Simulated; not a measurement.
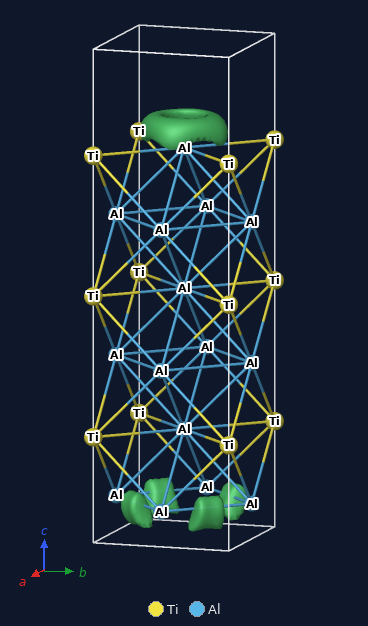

The picture shows: TiAl$_{3}$. Isosurface of the electron localisation function at 0.75 (green), seen slightly off an axis. Core shells and regions of very low density are left out. Sticks mark near contacts.

Space group P4mm; a cell that goes back to a database of computed crystals (as listed there, or changed since), not necessarily the ambient phase; not relaxed (largest force 0.7 eV/Å); computed pressure about −2 GPa in this cell; computed without spin polarisation.

Method: DFT r2SCAN, scalar-relativistic, plane waves, PAW.

In a PAW calculation such maps are meaningful between the atoms, not at the nuclei.

Input

```
crystal:
  lattice:
    - [0.0, -3.95567125, 0.0]
    - [0.0, 0.0, -3.95567125]
    - [13.86701375, 0.0, 0.0]
  atoms:
    - { symbol: Ti, position: [0.0, 0.0, 0.7844441745] }
    - { symbol: Ti, position: [0.0, 0.0, 0.2139289473] }
    - { symbol: Ti, position: [0.0, 0.0, 0.4991865609] }
    - { symbol: Al, position: [0.5, 0.0, 0.0713001405] }
    - { symbol: Al, position: [0.5, 0.0, 0.3565577541] }
    - { symbol: Al, position: [0.5, 0.0, 0.6418153677] }
    - { symbol: Al, position: [0.0, 0.5, 0.0713001405] }
    - { symbol: Al, position: [0.0, 0.5, 0.3565577541] }
    - { symbol: Al, position: [0.0, 0.5, 0.6418153677] }
    - { symbol: Al, position: [0.5, 0.5, 0.7844441745] }
    - { symbol: Al, position: [0.5, 0.5, 0.2139289473] }
    - { symbol: Al, position: [0.5, 0.5, 0.4991865609] }
basis:
  ecutwfc: 500
kpoints:
  mp_grid: { grid: [12, 12, 4] }
hamiltonian:
  xc: r2scan
scf:
  occupations: { method: gaussian, width: 0.15 }
output:
  forces: true
  stress: true
  eigenvalues: true
  write_density: true
  write_potential: true
  elf: true
  volumetric_format: npy
```

Run with:

```sh
dft run input.yaml --threads 2 --pin off --max-ram 5120MiB --backend cpu --events-out ev --progress --plain --runs-dir out
```

Below, planes, directions and counts refer to the conventional cell (a = 3.96 Å, b = 3.96 Å, c = 13.87 Å, α = 90.00°, β = 90.00°, γ = 90.00°).

### Identify the bonds, lone pairs and shells in this picture.

The surface consists of four regions between bonded Al–Al atoms and one pocket between the atoms, centred on no nucleus (multi-centre or interstitial), counted in one cell of 12 atoms. Any copies at cell faces, edges or corners count once. Along the contacts the grid gives the following. Ti–Al (2.80 Å): the ELF is about 0.35 at the midpoint. Al–Al (2.80 Å): the ELF peaks at about 0.65 between the atoms.

Run time: the r2SCAN single point behind this (12 atoms in its input) took 92 s on 2 threads of Intel Xeon Platinum 8259CL (Skylake/Cascade Lake), with a peak memory of 1.3 GiB. The host was shared, so the time is rough. The program was a development build.
